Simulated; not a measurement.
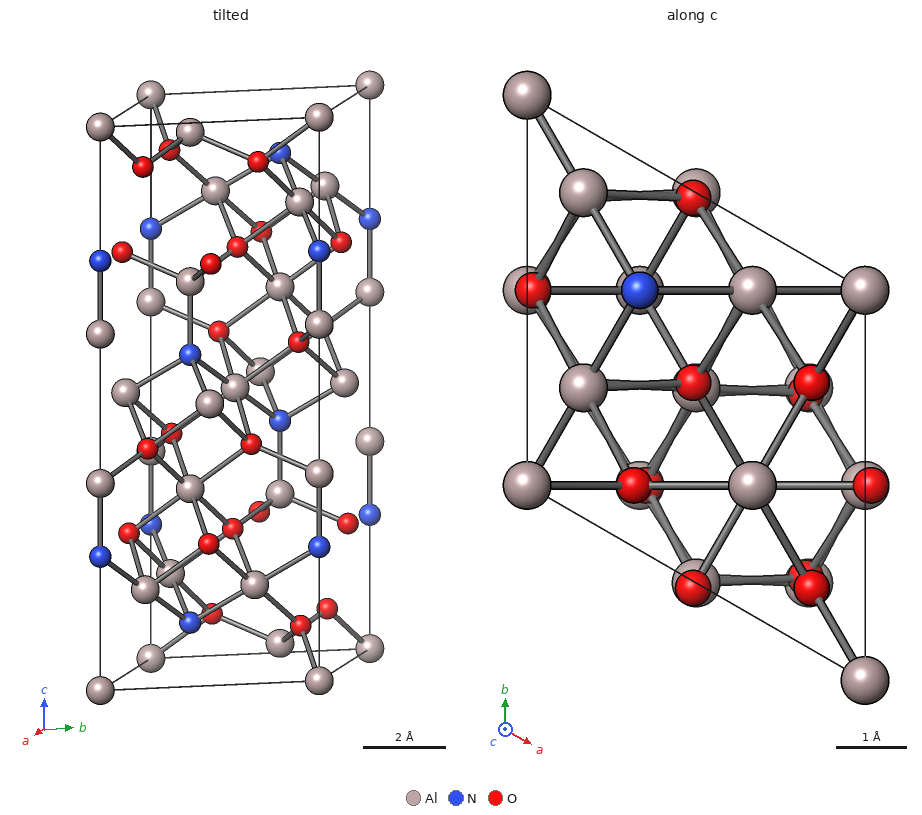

An orthographic ball-and-stick view of the structure, slightly off an axis and along the c axis. The parallelepiped is the conventional unit cell.

Al3NO3, space group R-3m (No. 166), a = 5.617 Å, b = 5.617 Å, c = 13.953 Å, α = 90.00°, β = 90.00°, γ = 120.00°. Origin of the cell: a structure listed in the Materials Project. Earlier steps of the study, as a rule a relaxation of our own, may have changed the cell and positions, so they can lie some per cent off the listed ones. A calculation with the program used it as input.

This one geometry was computed with an electronic-structure code (DFT, plane waves, PAW) at four levels of theory: PBE0, PBE, HSE06 and r2SCAN. It was relaxed beforehand with r2SCAN.

> Which level gives the highest pressure at this volume, and what does that say about its equilibrium volume?

Highest: PBE (6.6 GPa), which points to the largest equilibrium volume. Lowest, with the smallest volume: PBE0 (-0.9 GPa) and HSE06 (-0.9 GPa). Levels within 0.5 GPa of each other can't be told apart.

> How does the band gap change with the level of theory?

PBE: a gap of 4.28 eV, direct; r2SCAN: a gap of 5.00 eV, direct; HSE06: a gap of 5.86 eV, direct; PBE0: a gap of 6.60 eV, direct.

> Collect the results in a table.

| level | cutoff (eV) | k-mesh of the run's cell | gap (eV) | pressure (GPa) |
| --- | --- | --- | --- | --- |
| PBE0 | 420 | 4×4×4 | 6.60 | -0.9 |
| PBE | 420 | 6×6×6 | 4.28 | 6.6 |
| HSE06 | 420 | 4×4×4 | 5.86 | -0.9 |
| r2SCAN | 500 | 6×6×6 | 5.00 | 0.0 |

Gaps are taken on the k-mesh, the band path or extra points of each run.

Wall time of the runs with 14 atoms in the input: PBE band structure, 6.7 s; r2SCAN single point, 9.4 s; HSE06 single point, 51 s; PBE0 single point, 54 s. They ran on one NVIDIA H100 GPU, with 2 threads of AMD EPYC 7R13 (Zen 3). Each time covers all that its run computed. The hosts were shared with other jobs. The program was a development build.
